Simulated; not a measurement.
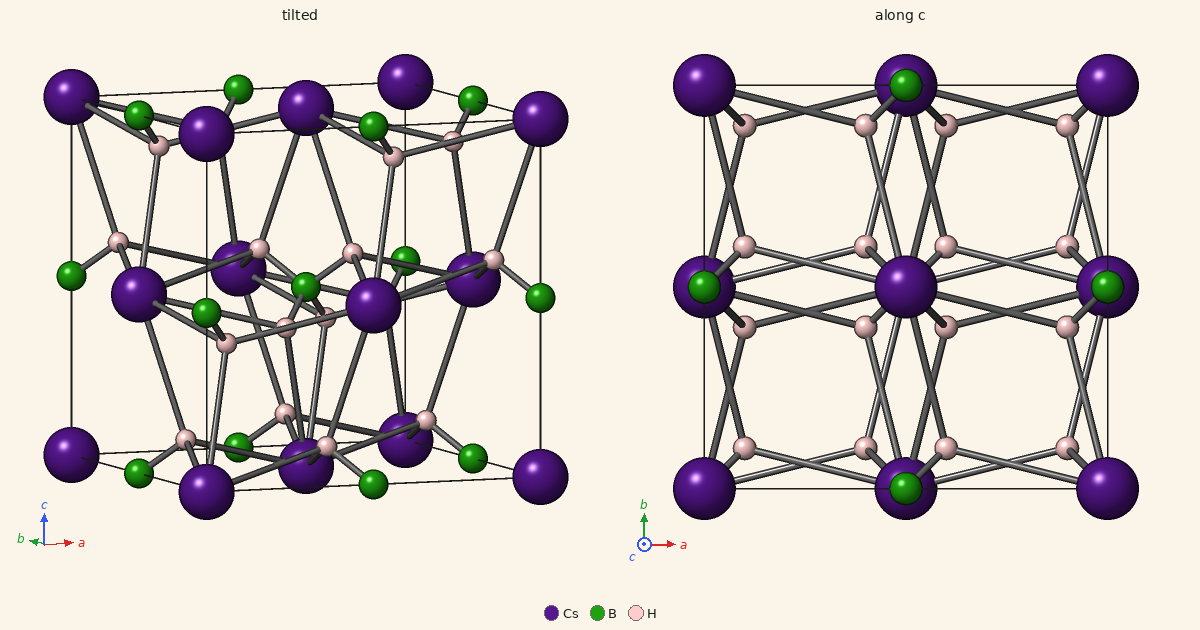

Ball-and-stick model, viewed slightly off an axis and along the c axis. The box is the conventional unit cell; atoms on or close to its faces, edges and corners are drawn wherever they repeat.

CsBH₄, space group F-43m (No. 216), a = 7.062 Å, b = 7.062 Å, c = 7.062 Å, α = 90.00°, β = 90.00°, γ = 90.00°. It goes back to a structure listed in the Materials Project. The cell was then strained or its atoms displaced on purpose. It was the input of a calculation with the program.

This one geometry was computed with an electronic-structure code (DFT, plane waves, PAW) at three levels of theory: r2SCAN, PBE and HSE06. It was relaxed with r2SCAN and then strained.

### How does the band gap change with the level of theory?

PBE: a gap of 5.54 eV, indirect; r2SCAN: a gap of 5.92 eV, indirect; HSE06: a gap of 6.76 eV, indirect.

### Collect the results in a table.

| level | cutoff (eV) | k-mesh of the run's cell | gap (eV) | pressure (GPa) |
| --- | --- | --- | --- | --- |
| r2SCAN | 500 | 6×6×6 | 5.92 | 1.9 |
| PBE | 420 | 6×6×6 | 5.54 | 2.5 |
| HSE06 | 420 | 4×4×4 | 6.76 | 2.1 |

Gaps are taken on the k-mesh, the band path or extra points of each run.

Wall time of the runs with 6 atoms in the input: PBE single point, 1.8 s; r2SCAN single point, 4.3 s; HSE06 single point, 45 s. They ran on 4 threads of Arm Neoverse N1. This isn't a like-for-like benchmark. The hosts were shared with other jobs. The program was a development build.
